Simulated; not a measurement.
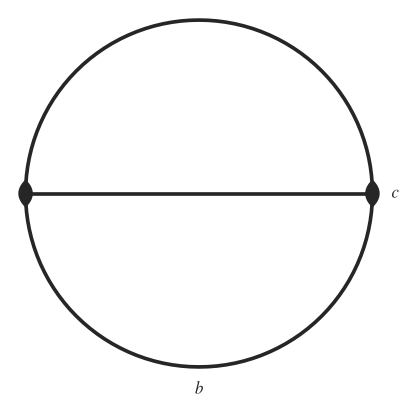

Stereographic projection: heavy lines are mirror planes (a heavy rim: a mirror in the plane of the page); lens, triangle, square and hexagon are 2-, 3-, 4- and 6-fold axes, a lens in an open square is −4, a triangle in an open hexagon −6; thin dashed diameters join the ends of axes that lie in the page; a small open circle marks inversion. The a axis points at the viewer. Computed from the symmetry operations of a computed or model structure of composition CdTe.

Question: Which point group is this?

Answer: mm2 (C2v), order 4, orthorhombic system: one twofold axis, two mirror planes.

Question: Which physical properties does it allow?

Answer: It is not centrosymmetric; polar, so pyroelectricity and piezoelectricity are allowed; it is not chiral.

Cost: the LDA single point behind this (4 atoms in its input) was stopped at its time limit after 29 s of wall time on one thread (processor not recorded). The program was a development build.
